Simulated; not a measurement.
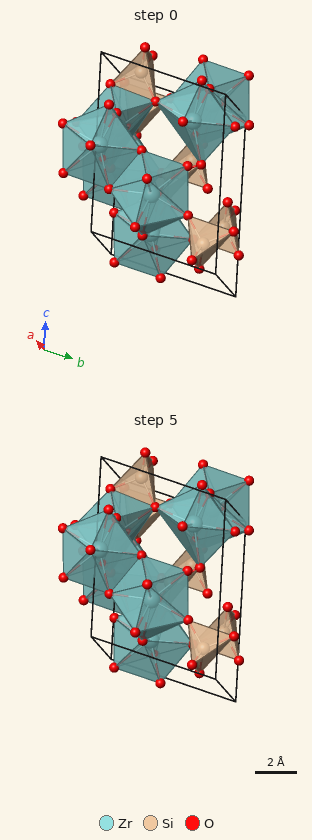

The structure of a defect cell of composition Zr6Si6O23 (cell charge +1) before (top) and after (bottom) a relaxation, at one scale.

A polyhedral model of the cell of the calculation (origin shifted), seen from a free direction.

Level of theory: DFT PBEsol, scalar-relativistic, plane waves, PAW. Settings: plane-wave cutoff 420 eV; k-point mesh 2 × 2 × 2; occupations gaussian; smearing width 0.02 eV; collinear spin; atoms relaxed in a fixed cell; force threshold 0.03 eV/Å; at most 40 steps.

**What changed between the two?**

After 5 geometry steps the energy has fallen by 0.658 eV per cell of the calculation. The largest force component goes from 2.9 to 0.013 eV/Å. A Si atom moves most: 0.21 Å along [−1 2 −2]. Largest moves by element: Si 0.21 Å, O 0.12 Å, Zr 0.11 Å. The lattice vectors keep their values. Near-neighbour distances that change, for instance: O–Zr 2.261 → 2.186 Å, O–Si 1.684 → 1.613 Å, O–Zr 2.300 → 2.234 Å, O–Si 1.689 → 1.630 Å. Among the angles between lasting bonds that change: Zr–O–Si 95.1° → 108.9°, Zr–O–Si 155.0° → 141.9°, O–Si–O 108.8° → 117.5°. The program noted that the starting moments weren't kept.

Limits of the set-up: the k-point mesh may be coarse for a cell with partly filled bands; the periodic images lie only 6.6 Å apart, so the values are limited by the cell's size; the cell is charged, on a uniform background, and energies carry no finite-size correction.

Run time: the PBEsol relaxation behind this (35 atoms in its input) took 80 s of wall time on 8 threads of Arm Neoverse V1, with a peak memory of 2.6 GiB. Launch command: `dft run input.yaml --threads 8 --pin off --max-ram 16384MiB --backend cpu --events-out ev --progress --plain --runs-dir out`. The host was shared, and the program was a development build.
